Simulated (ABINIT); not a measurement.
# Run report: YN, dielectric calculation (part 3 of 3)

YN (2 atoms in the cell); Kohn-Sham DFT of a periodic cell, PBE, PseudoDojo NC SR PBE v0.4.1 standard, no spin polarisation (ABINIT 10.8.3); cutoff 952.4 eV, 4×4×4 k-mesh, fixed occupations. The structure derives from an entry of the Crystallography Open Database.

Geometry of the input (Å; fractional positions):
```
0.0000  2.4385  2.4385
2.4385  0.0000  2.4385
2.4385  2.4385  0.0000
Y  0.0000  0.0000  0.0000
N  0.5000  0.5000  0.5000
```

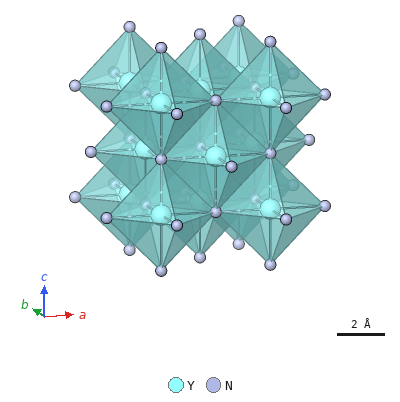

Figure 1. The structure (polyhedral view of the cell 4 times as large as that of the calculation, set on its symmetry axes, seen slightly off an axis; polyhedra are completed across the faces of the cell). An atom can appear more than once, as a periodic image.

File anaddb.abo, continued:
```
 The violation of the charge neutrality conditions
 by the effective charges is as follows :
    atom        electric field
 displacement     direction
       1               1       -0.004738        0.000000
       1               2       -0.000000        0.000000
       1               3       -0.000000        0.000000
       2               1       -0.000000        0.000000
       2               2       -0.004738        0.000000
       2               3        0.000000        0.000000
       3               1        0.000000        0.000000
       3               2        0.000000        0.000000
       3               3       -0.004738        0.000000

 Effective charge tensors after
 imposition of the charge neutrality (if requested by user),
 and eventual restriction to some part :
   atom    displacement
         1         1    4.029245E+00    1.077547E-16    1.078985E-16
         1         2    1.077547E-16    4.029245E+00   -1.076109E-16
         1         3   -1.077547E-16   -1.077547E-16    4.029245E+00
         2         1   -4.029245E+00   -1.077547E-16   -1.078985E-16
         2         2   -1.077547E-16   -4.029245E+00    1.076109E-16
         2         3    1.077547E-16    1.077547E-16   -4.029245E+00
 Now, the imaginary part of the dynamical matrix is zeroed

================================================================================

 anaddb : the run completed successfully.
```

Summary:

```json
{"quantity": "outcome", "value": "converged"}
{"quantity": "space group (tolerance 0.01 Å)", "value": "Fm-3m (225)"}
{"quantity": "electrons treated", "value": "16"}
{"quantity": "free energy", "value": "−1395.9005 eV"}
{"quantity": "pressure", "value": "2.39 GPa"}
{"quantity": "largest force (length of the vector)", "value": "under 0.001 eV/Å"}
{"quantity": "ε∞ (xx, yy, zz)", "value": "10.69, 10.69, 10.69"}
{"quantity": "Born charges (mean of the diagonal)", "value": "Y1 (4.03 e); N2 (−4.03 e)"}
{"quantity": "wall time", "value": "1.8 min (CPU time 7.3 min)"}
{"quantity": "peak memory", "value": "0.36 GiB"}
```

The k-point mesh may be coarse for a cell of this size, so the results may not be converged.

Hardware: 4 MPI ranks of Arm Neoverse V1. The host was shared with other jobs.
